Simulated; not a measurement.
The coordinates of a crystal:

```
Fe Ni
1.0
     2.57453    0.00000    0.00000
     0.00000    2.57453    0.00000
     0.00000    0.00000    3.64073
Fe Ni
1 1
Cartesian
  0.0000 0.0000 0.0000
  1.2873 1.2873 1.8204
```

Characterise the structure given above.

Answer. The stoichiometry is FeNi. The atoms follow space group P4/mmm (No. 123); the Bravais lattice is primitive tetragonal. This arrangement goes by the name CuAu (L1₀) type. Cell content: 1 Fe, 1 Ni, that is 1 formula unit. About every Fe there are eight Ni and four Fe in a cuboctahedral arrangement (2.57 Å to Ni, 2.57 Å to Fe). Each Ni has eight Fe and four Ni in a cuboctahedral arrangement (2.57 Å to Fe, 2.57 Å to Ni). The bonds build a three-dimensional framework.

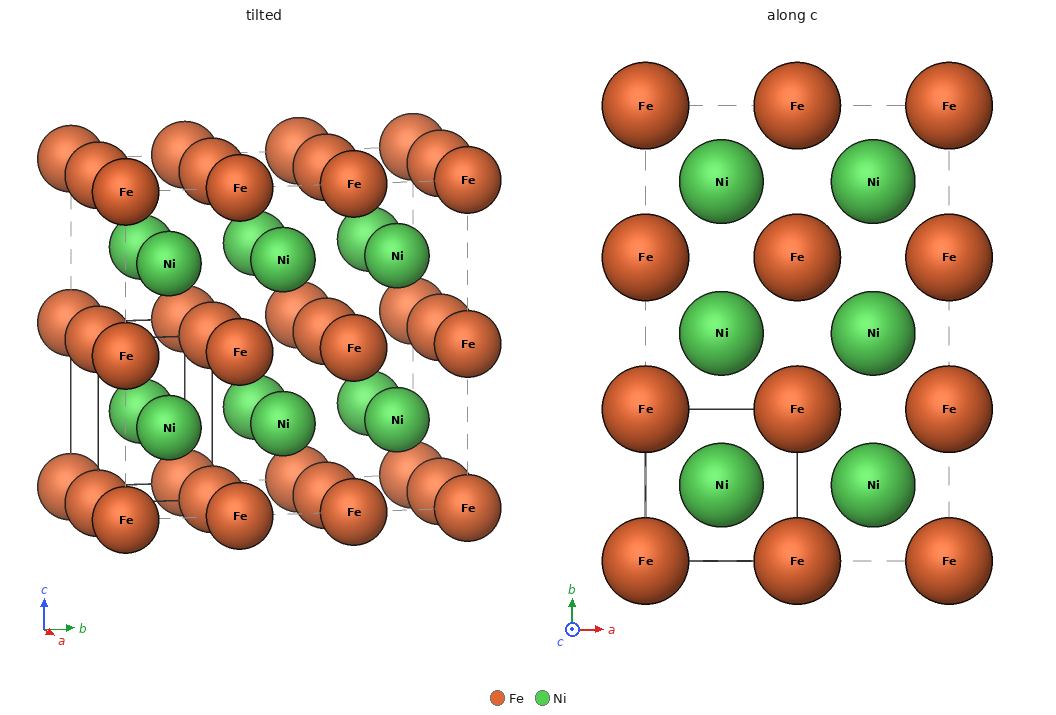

The image is a spheres-only drawing of a crystal, viewed slightly off an axis and along the c axis. A 2×3×2 array of cells is drawn; the conventional unit cell has the solid edges. Colours: iron orange, nickel green.

Provenance: a structure as deposited in the Crystallography Open Database. The cell was then strained or its atoms displaced on purpose. The program was used for an electronic-structure calculation on it.

At this level of theory the cell isn't at rest (stretched, at -10 GPa), so its distances can differ from those at equilibrium, the more so the softer the solid.

Cost: a run of the calculation behind this (2 atoms in its input) took 27 s of wall time on one thread (processor not recorded). The program was a development build.
